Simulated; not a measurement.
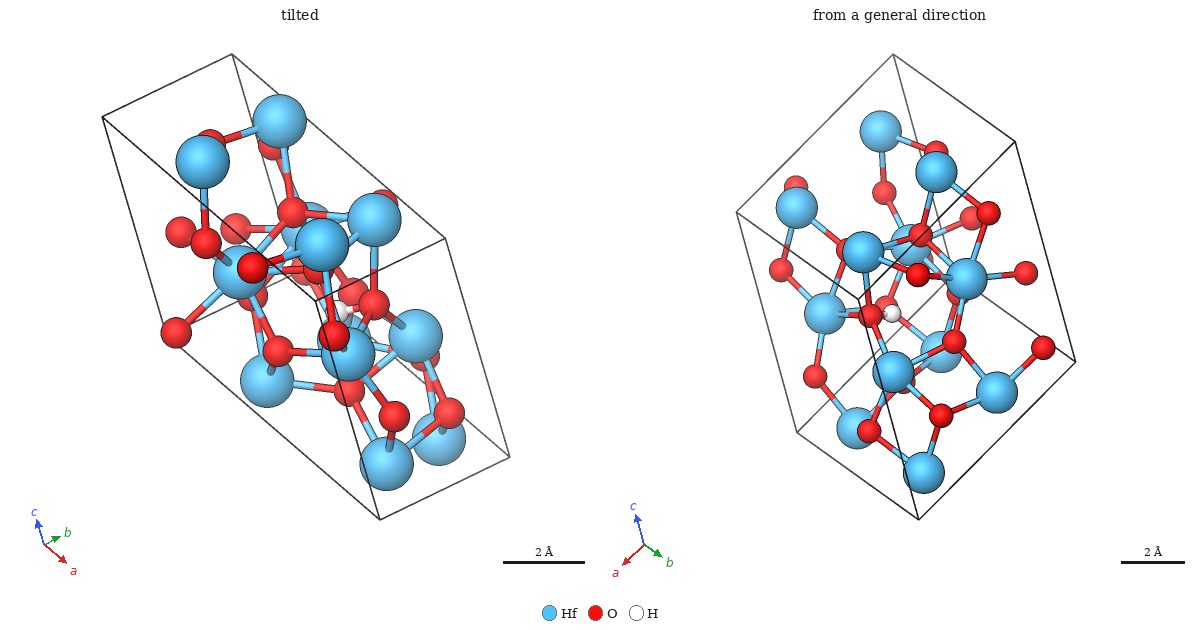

The crystal in a ball-and-stick representation, seen slightly off an axis and from a general direction. The edges of the supercell are marked. The host is HfO2, in a cell of 24 sites, and the cell carries a charge of +1.

Q: Describe the defect.

A: An interstitial hydrogen atom. It is bonded to one O at about 1.0 Å. Some metal-metal contacts may not be counted.

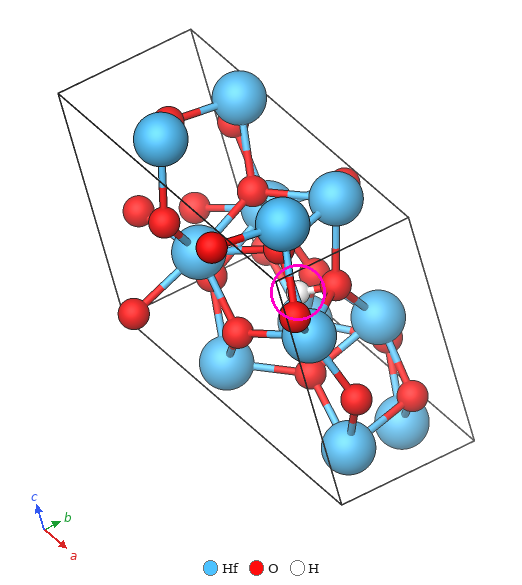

The same cell with a ring at the defect's site.

The atoms were relaxed in the host's cell with DFT PBE, scalar-relativistic, plane waves, PAW.

Run time: the PBE relaxation behind this (25 atoms in its input) took 45 s of wall time on 4 threads of Intel Xeon 6975P-C (Granite Rapids), with a peak memory of 1.3 GiB. The machine was shared, and the program was a development build.
